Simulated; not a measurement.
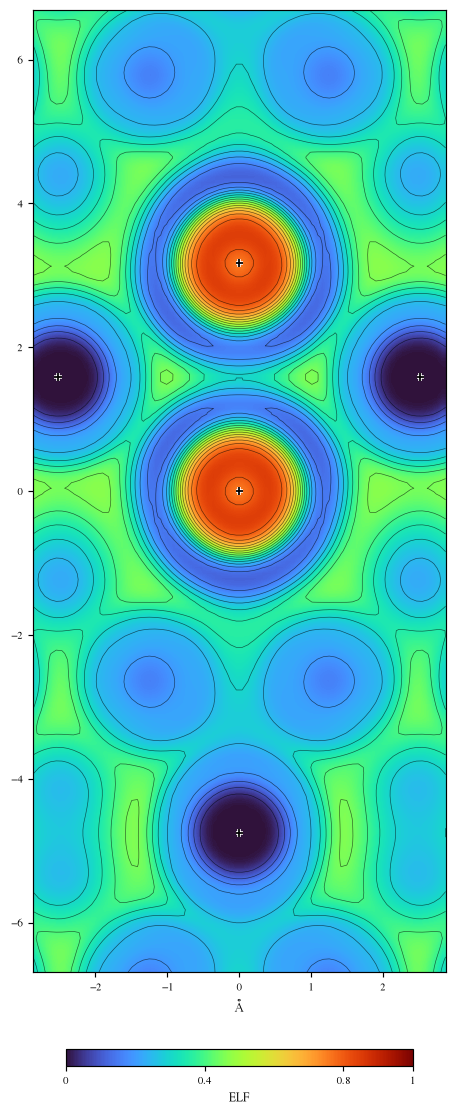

The ELF on a plane through atoms (crosses mark nuclei in the plane).

Computed with DFT PBEsol, scalar-relativistic, plane waves, PAW.

Candidates:
A. SrC$_{2}$, a = 4.05 Å, b = 4.05 Å, c = 6.74 Å, α = 90.00°, β = 90.00°, γ = 90.00°. Space group I4/mmm.
B. Y$_{2}$In, a = 5.33 Å, b = 5.33 Å, c = 6.65 Å, α = 90.00°, β = 90.00°, γ = 120.00°. Space group P6₃/mmc.
C. HfZn$_{2}$, a = 5.04 Å, b = 5.04 Å, c = 12.69 Å, α = 90.00°, β = 90.00°, γ = 120.00°. Space group R-3m; changed on purpose from its base cell (biaxial strain in the a-b plane, c and atoms relaxed: -1.5 %); computed pressure about 2 GPa in this cell.

**Which system is this?**

Candidate C: HfZn$_{2}$ on the (010) plane of the conventional cell, which holds Hf and Zn. Hf–Zn (2.98 Å): the ELF is about 0.25 at the midpoint (no localised pair shows between them).

Timing: 3 timed runs behind this (PBEsol cell relaxation; inputs of 3 to 6 atoms) took 35 s to 3 min of wall time each, on one thread of various Arm Neoverse and Intel Xeon processors. The hosts were shared, so the times are rough. The program was a development build.
